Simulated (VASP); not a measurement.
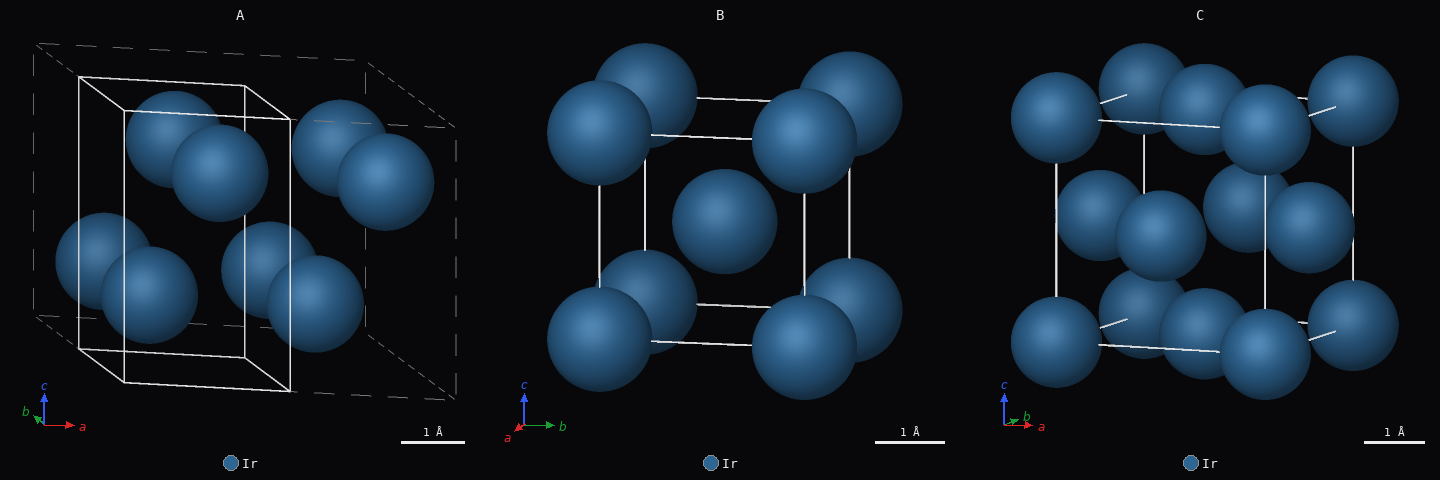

Three structures of Ir, each relaxed (cell and atoms) at zero pressure; conventional cells in solid outline, small ones repeated, each panel with its own scale. Alike in all runs: VASP 6.6.1; functional PBEsol; VASP's PAW PBE potentials, release 64 (Ir); cutoff 580 eV; occupations gaussian, width 0.1 eV; no spin polarisation; no spin-orbit coupling.

> Give the type and space group of each panel.

A: hexagonal close-packed (Mg type), P6₃/mmc; B: body-centred cubic (W type), Im-3m; C: face-centred cubic (Cu type), Fm-3m.

> Which of these is lowest in energy, and how far above it do the others lie?

C, then A (+77 meV/atom) and B (+679 meV/atom), static energies at zero smearing.

> Collect the results in a table.

| panel | space group | E − E(lowest) (meV/atom) | volume (Å³/atom) |
| --- | --- | --- | --- |
| C | Fm-3m | 0 | 14.1 |
| A | P6₃/mmc | 77 | 14.1 |
| B | Im-3m | 679 | 14.6 |

The starts are database entries or structure types tried for this composition, and the most stable form need not be among them.

Caveat: spin-orbit coupling is left out, which matters for Ir, if less for volumes and forces than for levels.

Cost: 3 timed runs behind this (PBEsol cell relaxation) took 33 s to 3.8 min of wall time each, on one MPI rank of AMD EPYC 7R13 (Zen 3) or Intel Xeon Platinum 8488C (Sapphire Rapids). Launch command: `mpirun -np 1 vasp_std > vasp.out`. The hosts were shared, so the times are rough.
